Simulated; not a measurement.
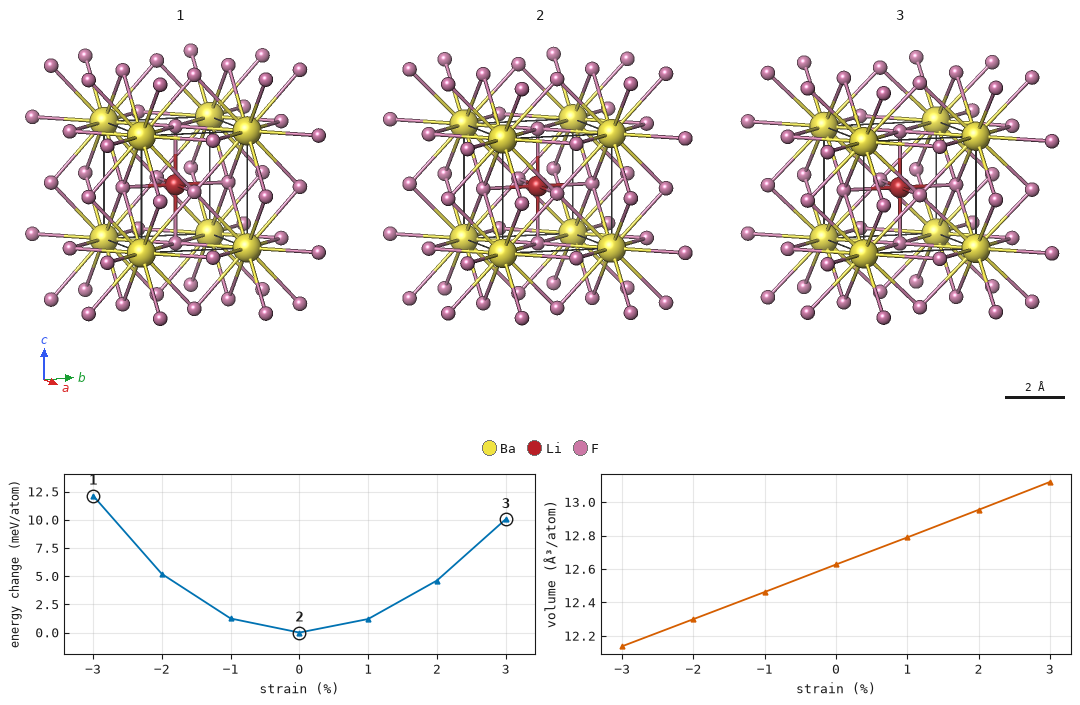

Members of a series of calculations on a crystal of BaLiF3 (set up in Pm-3m), marked on the first curve. A ball-and-stick model of the cell of the calculation, seen slightly off an axis.

Level of theory: DFT r2SCAN, scalar-relativistic, plane waves, PAW. Settings: plane-wave cutoff 500 eV; k-point mesh 6 × 6 × 6; occupations gaussian; smearing width 0.02 eV; no spin polarisation.

> Which kind of strain is it, and how does the structure respond?

Biaxial strain in the a–b plane, c and atoms relaxed. 1 (strain −3.0 %): energy change 12.1 meV/atom, volume 12.14 Å³ per atom. 2 (strain 0.0 %): energy change 0.0 meV/atom, volume 12.63 Å³ per atom. 3 (strain 3.0 %): energy change 10.1 meV/atom, volume 13.12 Å³ per atom. The rest compares 1 with 3. The drawn cell changes as follows: a = b 3.862 → 4.101 Å (+6.2 %), c 4.068 → 3.900 Å (−4.1 %); the volume changes by +8.1 %. Near-neighbour distances before and after: Ba–F 2.731 → 2.900 Å, F–Li 1.931 → 2.051 Å, F–Li 2.034 → 1.950 Å.

Wall time of the runs with 5 atoms in the input, where recorded: r2SCAN single point, 6.8 s; r2SCAN cell relaxation (6 runs), 35 to 44 s each. They ran on one thread of AMD EPYC 7R43 (Zen 3). Each time covers all that its run computed. The hosts were shared, and the program was a development build.
